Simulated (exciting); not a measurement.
# Cu (P-1) in exciting: reference runs

Aim: a first look at Cu with PBEsol, on the cell as given.

Program: exciting sodium. These are calculated values, not measurements. Logs are shortened: lines on timing, memory, paths and dates and some standing lists are left out, and cuts for length are marked.

## Step 1: The crystal as given

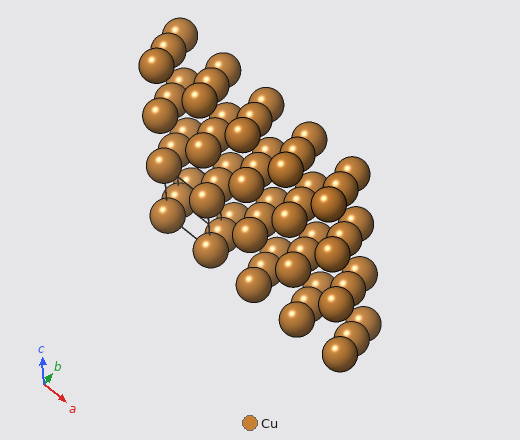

The structure, seen slightly off an axis (copper orange).

This isn't the form of Cu at room conditions, which is fcc.

## Step 2: Single point, PBEsol

input.xml reads:

```xml
<input>
  <title>Cu</title>
  <structure speciespath="./" tshift="false">
    <crystal scale="1">
      <basevect>-2.747634875506 2.767146165462 2.596449755755</basevect>
      <basevect>2.737671370103 -2.774090360949 2.593284067653</basevect>
      <basevect>2.693151161155 2.719606646598 -2.603730605951</basevect>
    </crystal>
    <species speciesfile="Cu.xml" rmt="2">
      <atom coord="0.000000000000 0.000000000000 0.000000000000"/>
    </species>
  </structure>
  <groundstate do="fromscratch" ngridk="13 13 13" rgkmax="9" gmaxvr="14" lmaxapw="10" lmaxmat="10" lmaxvr="8" xctype="GGA_PBE_SOL" stype="Fermi Dirac" swidth="0.00183747" nempty="12" ValenceRelativity="iora*" epsengy="1e-05" epspot="1e-05" maxscl="60" tforce="true" outputlevel="normal"/>
</input>
```

Potentials or basis: all-electron LAPW+lo, shipped species files, valence relativity iora*.

Launch:

```bash
$ OMP_NUM_THREADS=1 exciting_smp
```

INFO.OUT:

```text
================================================================================
EXCITING SODIUM started
All units are atomic (Hartree, Bohr, etc.)
================================================================================

********************************************************************************
* Ground-state run starting from atomic densities                              *
********************************************************************************

++++++++++++++++++++++++++++++++++++++++++++++++++++++++++++++++++++++++++++++++
+ Starting initialization                                                      +
++++++++++++++++++++++++++++++++++++++++++++++++++++++++++++++++++++++++++++++++

 Lattice vectors (cartesian) :
     -2.7476348755      2.7671461655      2.5964497558
      2.7376713701     -2.7740903609      2.5932840677
      2.6931511612      2.7196066466     -2.6037306060

 Reciprocal lattice vectors (cartesian) :
      0.0138379297      1.1469015866      1.2122562937
      1.1594139281      0.0131225888      1.2129385580
      1.1685614286      1.1567644280      0.0037912862

 Unit cell volume                           :      77.3126268717
 Brillouin zone volume                      :       3.2084049331

 Species :    1 (Cu)
     parameters loaded from                 :    Cu.xml
     name                                   :    copper
     nuclear charge                         :     -29.00000000
     electronic charge                      :      29.00000000
     atomic mass                            :  115837.27170000
     muffin-tin radius                      :       2.00000000
     # of radial points in muffin-tin       :     350

     atomic positions (lattice) :
       1 :   0.00000000  0.00000000  0.00000000

 Total number of atoms per unit cell        :       1

 Spin treatment                             :    spin-unpolarised

 Number of Bravais lattice symmetries       :       2
 Number of crystal symmetries               :       2

 k-point grid                               :      13   13   13
 Total number of k-points                   :    1099
 k-point set is reduced with crystal symmetries

 R^MT_min * |G+k|_max (rgkmax)              :       9.00000000
 Species with R^MT_min                      :       1 (Cu)
 Maximum |G+k| for APW functions            :       4.50000000
 Maximum |G| for potential and density      :      14.00000000

 G-vector grid sizes                        :      24    24    24
 Total number of G-vectors                  :    3597

 Maximum angular momentum used for
     APW functions                          :      10
     computing H and O matrix elements      :      10
     potential and density                  :       8
     inner part of muffin-tin               :       2

 Total nuclear charge                       :     -29.00000000
 Total electronic charge                    :      29.00000000
 Total core charge                          :      12.00000000
 Total valence charge                       :      17.00000000

 Number of empty states                     :      12
 Total number of valence states             :      21

 Maximum Hamiltonian size                   :     147
 Maximum number of plane-waves              :     135
 Total number of local-orbitals             :      12

 Exchange-correlation type                  :      22
     PBEsol, Phys. Rev. Lett. 100, 136406 (2008)
     Generalised gradient approximation (GGA)

 Smearing scheme                            :    Fermi-Dirac
 Smearing width                             :       0.00183747

 Using multisecant Broyden potential mixing

++++++++++++++++++++++++++++++++++++++++++++++++++++++++++++++++++++++++++++++++
+ Ending initialization                                                        +
++++++++++++++++++++++++++++++++++++++++++++++++++++++++++++++++++++++++++++++++

********************************************************************************
* Groundstate module started                                                   *
********************************************************************************
 Output level for this task is set to normal

++++++++++++++++++++++++++++++++++++++++++++++++++++++++++++++++++++++++++++++++
+ Self-consistent loop started                                                 +
++++++++++++++++++++++++++++++++++++++++++++++++++++++++++++++++++++++++++++++++
 Density and potential initialised from atomic data

++++++++++++++++++++++++++++++++++++++++++++++++++++++++++++++++++++++++++++++++
+ SCF iteration number :    1                                                  +
++++++++++++++++++++++++++++++++++++++++++++++++++++++++++++++++++++++++++++++++
 Total energy                               :     -1639.34152969
 _______________________________________________________________
 Fermi energy                               :         0.37144871
 Kinetic energy                             :      1688.26021513
 Coulomb energy                             :     -3262.01323727
 Exchange energy                            :       -63.99657692
 Correlation energy                         :        -1.59193063

 DOS at Fermi energy (states/Ha/cell)       :        16.76202104

 Electron charges :
     core                                   :        12.00000000
     core leakage                           :         0.00159853
     valence                                :        17.00000000
     interstitial                           :         1.95013167
     charge in muffin-tin spheres :
                  atom     1    Cu          :        27.04986833
     total charge in muffin-tins            :        27.04986833
     total charge                           :        29.00000000

++++++++++++++++++++++++++++++++++++++++++++++++++++++++++++++++++++++++++++++++
+ SCF iteration number :    2                                                  +
++++++++++++++++++++++++++++++++++++++++++++++++++++++++++++++++++++++++++++++++
 Total energy                               :     -1656.52673274
 _______________________________________________________________
 Fermi energy                               :         0.30854803
 Kinetic energy                             :      1681.18211863
 Coulomb energy                             :     -3271.29261421
 Exchange energy                            :       -64.81862152
 Correlation energy                         :        -1.59761564

 DOS at Fermi energy (states/Ha/cell)       :         8.04731325

 Electron charges :
     core                                   :        12.00000000
     core leakage                           :         0.00144525
     valence                                :        17.00000000
     interstitial                           :         1.58622412
     charge in muffin-tin spheres :
                  atom     1    Cu          :        27.41377588
     total charge in muffin-tins            :        27.41377588
     total charge                           :        29.00000000
[... 281 lines left out ...]
 RMS change in effective potential (target) :  0.159420E-07  ( 0.100000E-04)
 Absolute change in total energy   (target) :  0.222046E-05  ( 0.100000E-04)
 Charge distance                   (target) :  0.590209E-08  ( 0.100000E-04)
 Abs. change in max-nonIBS-force   (target) :   0.00000      ( 0.500000E-04)

++++++++++++++++++++++++++++++++++++++++++++++++++++++++++++++++++++++++++++++++
+ SCF iteration number :   13                                                  +
++++++++++++++++++++++++++++++++++++++++++++++++++++++++++++++++++++++++++++++++
 Total energy                               :     -1653.69317147
 _______________________________________________________________
 Fermi energy                               :         0.30354270
 Kinetic energy                             :      1681.77364500
 Coulomb energy                             :     -3269.19268555
 Exchange energy                            :       -64.67757864
 Correlation energy                         :        -1.59655229

 DOS at Fermi energy (states/Ha/cell)       :         8.34461935

 Electron charges :
     core                                   :        12.00000000
     core leakage                           :         0.00146568
     valence                                :        17.00000000
     interstitial                           :         1.62455168
     charge in muffin-tin spheres :
                  atom     1    Cu          :        27.37544832
     total charge in muffin-tins            :        27.37544832
     total charge                           :        29.00000000

 RMS change in effective potential (target) :  0.439385E-08  ( 0.100000E-04)
 Absolute change in total energy   (target) :  0.741866E-06  ( 0.100000E-04)
 Charge distance                   (target) :  0.159409E-08  ( 0.100000E-04)
 Abs. change in max-nonIBS-force   (target) :   0.00000      ( 0.500000E-04)

++++++++++++++++++++++++++++++++++++++++++++++++++++++++++++++++++++++++++++++++
| Convergency criteria checked for the last 2 iterations                       +
| Convergence targets achieved. Performing final SCF iteration                 +
++++++++++++++++++++++++++++++++++++++++++++++++++++++++++++++++++++++++++++++++
 Total energy                               :     -1653.69317175
 _______________________________________________________________
 Fermi energy                               :         0.30354270
 Kinetic energy                             :      1681.77364490
 Coulomb energy                             :     -3269.19268571
 Exchange energy                            :       -64.67757865
 Correlation energy                         :        -1.59655229

 DOS at Fermi energy (states/Ha/cell)       :         8.34461933

 Electron charges :
     core                                   :        12.00000000
     core leakage                           :         0.00146568
     valence                                :        17.00000000
     interstitial                           :         1.62455167
     charge in muffin-tin spheres :
                  atom     1    Cu          :        27.37544833
     total charge in muffin-tins            :        27.37544833
     total charge                           :        29.00000000

++++++++++++++++++++++++++++++++++++++++++++++++++++++++++++++++++++++++++++++++
+ Self-consistent loop stopped                                                 +
++++++++++++++++++++++++++++++++++++++++++++++++++++++++++++++++++++++++++++++++
 STATE.OUT is written

--------------------------------------------------------------------------------
- Writing atomic positions and forces                                          -
--------------------------------------------------------------------------------

 Atomic positions (lattice) :
 atom     1  Cu  :     0.00000000    0.00000000    0.00000000

 Total atomic forces including IBS (cartesian) :
 atom     1  Cu  :     0.00000000    0.00000000    0.00000000

 Atomic force components including IBS (cartesian) :
 atom     1  Cu  :     0.00000000    0.00000000    0.00000000   HF force
                 :     0.00000000    0.00000000    0.00000000   core correction
                 :     0.00000000    0.00000000    0.00000000   IBS correction

********************************************************************************
* Groundstate module stopped                                                   *
********************************************************************************

--------------------------------------------------------------------------------
- CAUTION! Warnings have been written in file WARNING.OUT !                    -
--------------------------------------------------------------------------------
================================================================================
| EXCITING SODIUM stopped                                                      =
================================================================================
```

It took 2.4 min on 1 thread of Intel Xeon 6975P-C (Granite Rapids), shared host; peak memory 0.11 GiB.

What came out:

```
Free energy                                       : -44999.2861 eV
Band gap on the k mesh                            : none (metal or under the smearing width)
All electrons inside the program's atomic spheres : Cu 27.38 (radii Cu 2.0 bohr)
```

Caveat: the log's total energy holds no entropy term; the free energy is that total less TS from the occupations.
